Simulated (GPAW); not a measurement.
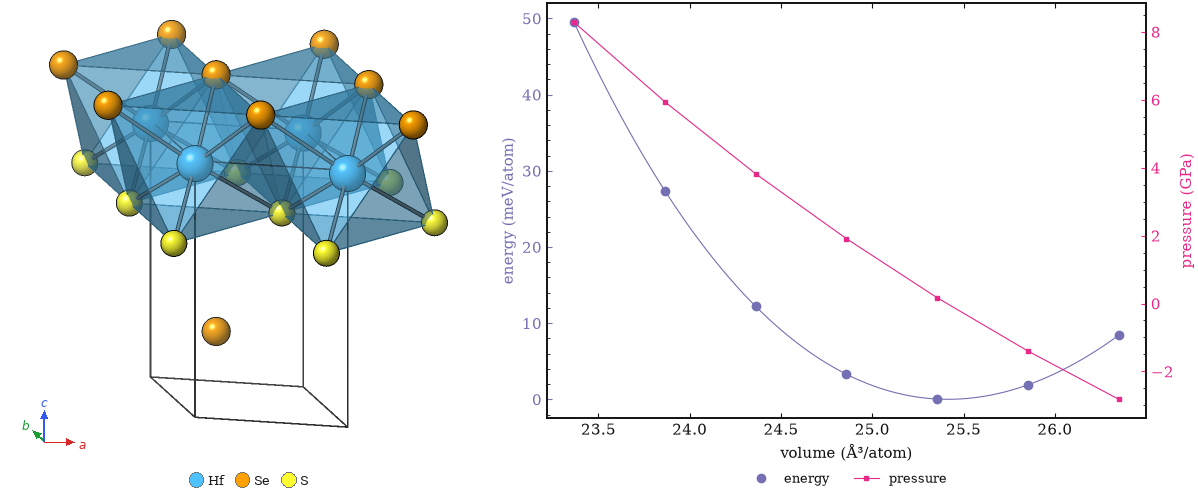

The figure shows the energy and pressure against volume for HfSeS, space group P3m1 (No. 156). The conventional cell is drawn beside the plot.

Cell as given: a = 3.702 Å, b = 3.702 Å, c = 6.283 Å, α = 90.00°, β = 90.00°, γ = 120.00°; 3 atoms.

Computed with GPAW 26.7.0: PAW DFT in plane waves, on a grid or in atomic orbitals, no spin polarisation; energies at scaled volumes of the given cell, shape and fractions fixed, counted from the fit's minimum, third-order Birch-Murnaghan fit. Level: PBE.

| setting | value |
| --- | --- |
| k mesh | 8×8×5 |
| occupations | Fermi–Dirac |
| smearing width | 0.05 eV |
| potentials | GPAW PAW data sets (gpaw data 1.2.1) |
| wave cutoff | 600 eV |
| program settings | basis pw |

What equilibrium volume and bulk modulus follow from the curve?

Answer. A third-order Birch–Murnaghan fit gives V0 = 25.41 Å³/atom, B0 = 83.3 GPa and B′ = 4.1.

What does the pressure do across the range?

Answer. It falls from 8.28 GPa at volume 23.37 Å³/atom to −2.82 GPa at 26.35 Å³/atom, and changes sign near 25.41 Å³/atom.

Limits of the calculation: the atomic fractions, and in a volume scan the shape, are frozen while scaling, which makes layered, chain and framework solids too stiff.

Run time: the PBE equation of state behind this (3 atoms in its input) took 5.5 min (wall time) on one thread of Intel Xeon Platinum 8259CL (Skylake/Cascade Lake). The host was shared with other jobs, which can slow a run.
